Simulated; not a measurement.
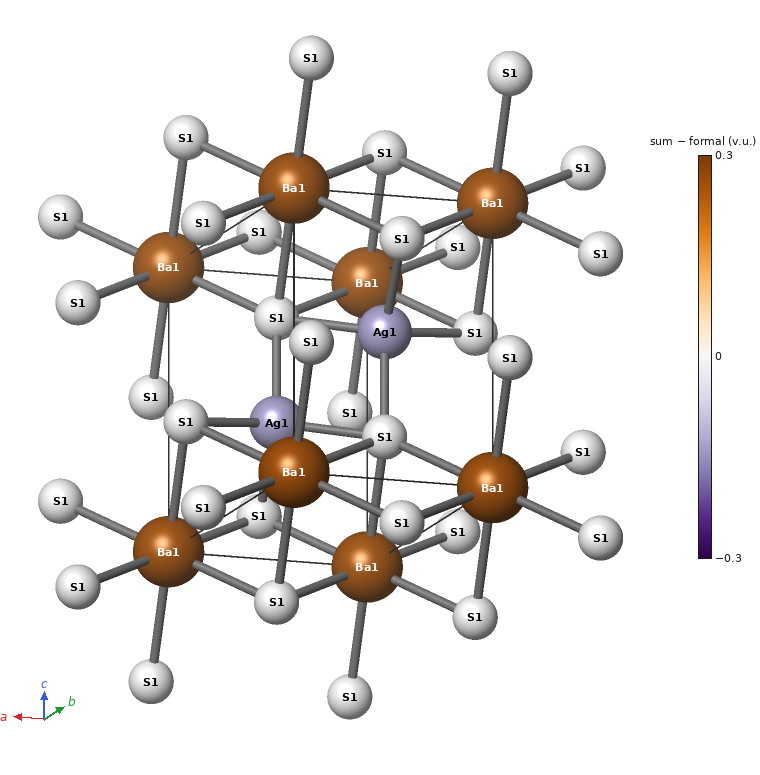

Atoms of BaAg₂S₂ in space group P-3m1 coloured by their computed bond-valence sum less the size of their formal valence (view from a free direction).

Bond valence s = exp((R0 − d)/b), R0 fitted to published crystal structures with b = 0.37 Å; R0 in Å: Ba2+–S 2.758; Ag+–S 2.110.

The cell is taken from a calculation's input that goes back to an entry of the Crystallography Open Database (an earlier step may have relaxed or displaced it).

```yaml
crystal:
  lattice:
    - [4.38600, 0.00000, 0.00000]
    - [-2.19300, 3.79839, 0.00000]
    - [0.00000, 0.00000, 7.19400]
  atoms:
    - { symbol: Ba, position: [0.00000, 0.00000, 0.00000] }
    - { symbol: Ag, position: [0.33333, 0.66667, 0.62250] }
    - { symbol: Ag, position: [0.66667, 0.33333, 0.37750] }
    - { symbol: S, position: [0.33333, 0.66667, 0.25290] }
    - { symbol: S, position: [0.66667, 0.33333, 0.74710] }
```

Site labels: Ba1 at 0.000, 0.000, 0.000; Ag1 at 0.333, 0.667, 0.623; S1 at 0.333, 0.667, 0.253.

### Which site departs most from its formal valence?

Ba1, whose sum is 2.27 against 2: it is overbonded, its bonds being short for the ion.

### Give the sums of all sites.

| site | x, y, z | formal valence | bond-valence sum | difference |
| --- | --- | --- | --- | --- |
| Ba1 | 0.000, 0.000, 0.000 | +2 | 2.27 | 0.27 |
| Ag1 | 0.333, 0.667, 0.623 | +1 | 0.86 | -0.14 |
| S1 | 0.333, 0.667, 0.253 | −2 | 1.99 | -0.01 |

### Is the structure strained by this measure?

The global instability index (root mean square of the differences over all atoms) is 0.15 v.u.: moderate strain, common in real structures. The cell was not relaxed for this table, and a volume that is off by a few per cent shifts all sums together.

Cost: the calculation behind this (5 atoms in its input) took 17 s of wall time on 2 threads (processor not recorded). The program was a development build.
